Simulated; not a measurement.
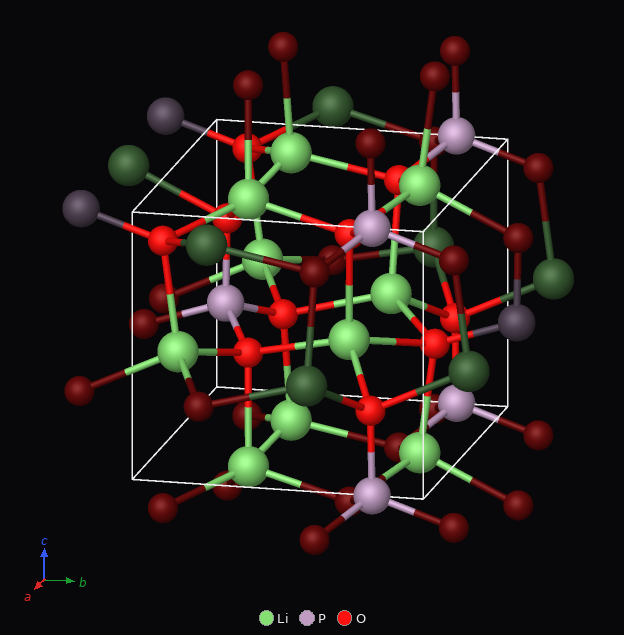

Ball-and-stick model, viewed slightly off an axis. The parallelepiped is the conventional unit cell. Neighbours across the faces are drawn wherever a bond reaches them, in fainter colours.

Lattice: a = 6.171 Å, b = 5.288 Å, c = 4.900 Å, α = 90.00°, β = 90.00°, γ = 90.00°.

The composition is Li3PO4.

Q: What is the space group?

A: Pmn2_1 (No. 31).

Q: What surrounds each O atom?

A: Three Li and one P in a distorted tetrahedral arrangement (about 1.9 to 2.0 Å to Li, 1.6 Å to P).

Q: Give the coordination environment of Li.

A: Each Li has four O in a distorted tetrahedral arrangement at about 1.9 to 2.0 Å.

Q: Does the bonding give isolated units, chains, sheets or a framework?

A: With all bonds counted the structure is a three-dimensional framework. Leaving out the bonds to Li, what remains is separate PO4 groups.

The picture shows a structure as deposited in the Crystallography Open Database, scaled to 102.8 % of the listed volume; the geometry isn't optimised. It went into a calculation with the program.

Cost: the run behind this (16 atoms in its input) took 7 min of wall time on one thread (processor not recorded). The program was a development build.
